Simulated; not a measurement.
System: WSeS.

```yaml
crystal:
  lattice:
    - [3.24783, 0.00000, 0.00000]
    - [-1.62392, 2.81270, 0.00000]
    - [0.00000, 0.00000, 22.77338]
  atoms:
    - { symbol: W, position: [0.33333, 0.66667, 0.44211] }
    - { symbol: W, position: [0.00000, 0.00000, 0.15976] }
    - { symbol: Se, position: [0.00000, 0.00000, 0.36822] }
    - { symbol: Se, position: [0.00000, 0.00000, 0.51591] }
    - { symbol: S, position: [0.33333, 0.66667, 0.22705] }
    - { symbol: S, position: [0.33333, 0.66667, 0.09256] }
```

Space group P3m1; a structure from a database of computed crystals, not necessarily the ambient phase.

Theory: Kohn-Sham DFT of a periodic cell, PBEsol, built-in PAW.

Q: What will maps of the valence pseudo-density and electron localisation function show?

A: W–S (2.42 Å): ρ is about 0.62 e/Å³ halfway; the ELF peaks at about 0.85 in the valence shell of S, 0.8 Å from its nucleus, and is about 0.50 at the midpoint.
W–Se (2.52 Å): the density is about 0.57 e/Å³ at the midpoint; the ELF is about 0.55 at the midpoint.

Q: Metal or insulator at this level of theory?

A: It is gapped, with a Kohn–Sham gap of 1.1 eV on the k-point mesh, an upper bound to the gap of this method.

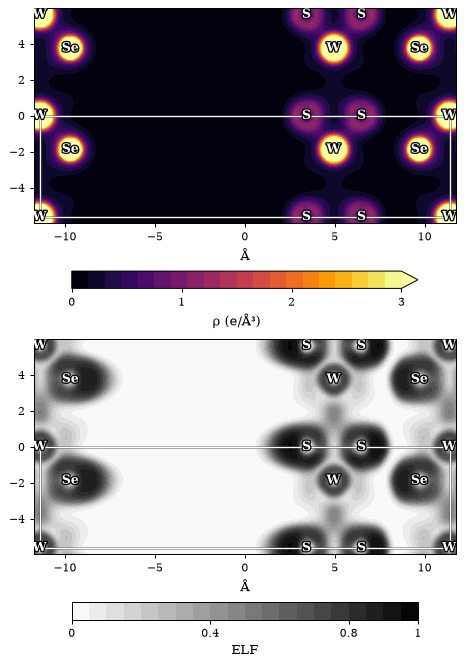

Computed valence pseudo-density and electron localisation function on the (110) plane of the conventional cell, in this order. 

Run time: the PBEsol relaxation behind this (6 atoms in its input) took 19 s of wall time on 2 threads of AMD EPYC 7R13 (Zen 3), with a peak memory of 0.54 GiB. Command: `dft run input.yaml --threads 2 --pin off --max-ram 5632MiB --backend cpu --events-out ev --progress --plain --runs-dir out`. The host was shared, so the time is rough. The program was a development build.
